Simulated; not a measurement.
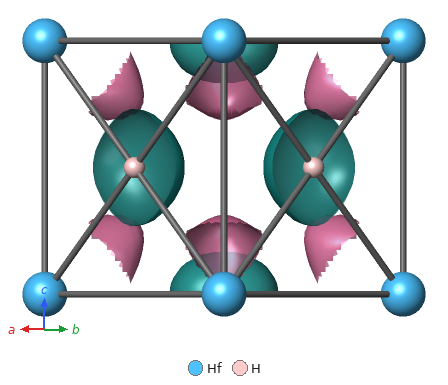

HfH3. Density of the crystal less the sum of free-atom densities: teal surfaces at +0.06 and pink ones at −0.06 e/Å³, in the conventional cell seen along [110] (the regions close to the nuclei are left out). Cores are masked to 1.0 Å (Hf) and 0.4 Å (H).

Space group Pm-3m. The cell comes from a database of computed structures, not from a measurement.

The calculation used DFT r2SCAN, scalar-relativistic, plane waves, PAW.

The plotted fields are those of the smooth pseudo-waves, so they aren't physical inside the PAW spheres.

```cif
data_structure
_symmetry_space_group_name_H-M 'P 1'
_symmetry_Int_Tables_number 1
_cell_length_a 3.0846
_cell_length_b 3.0846
_cell_length_c 3.0846
_cell_angle_alpha 90.000
_cell_angle_beta 90.000
_cell_angle_gamma 90.000
_cell_volume 29.35
loop_
_atom_site_label
_atom_site_type_symbol
_atom_site_fract_x
_atom_site_fract_y
_atom_site_fract_z
_atom_site_occupancy
Hf1 Hf 0.00000 0.00000 0.00000 1
H1 H 0.00000 0.50000 0.50000 1
H2 H 0.50000 0.00000 0.50000 1
H3 H 0.50000 0.50000 0.00000 1
```

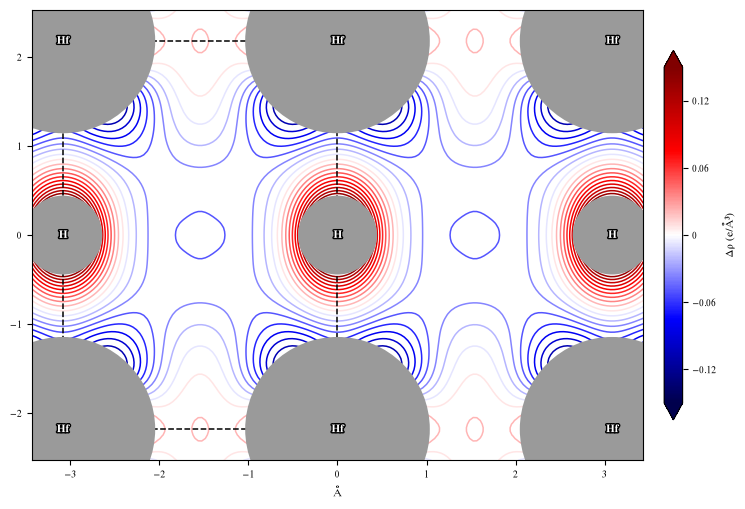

Second picture: a map on the (101) plane of the conventional cell, with grey discs over the atomic cores.

**Describe the bonding charge.**

H–Hf (2.18 Å): Δρ is −0.05 e/Å³ at the midpoint (close to a masked core, so read it with care).
- Hf–Hf (3.08 Å): Δρ is +0.02 e/Å³ at the midpoint.
- Over the whole cell, outside the masked cores, the largest gain lies at the edge of the masked core of H, and the largest loss lies at the edge of the masked core of Hf.
- The rearranged charge, half the integral of |Δρ|, is about 0.16 e an atom.
- Bader charges: Hf +1.63 and H −0.54 e.

The run behind this (4 atoms in its input) took 44 s of wall time on one thread of Arm Neoverse N1, with a peak memory of 0.4 GiB. Command: `dft run input.yaml --threads 1 --pin off --max-ram 2560MiB --backend cpu --events-out ev --progress --plain --runs-dir out`. The host was shared with other jobs. The program was a development build.
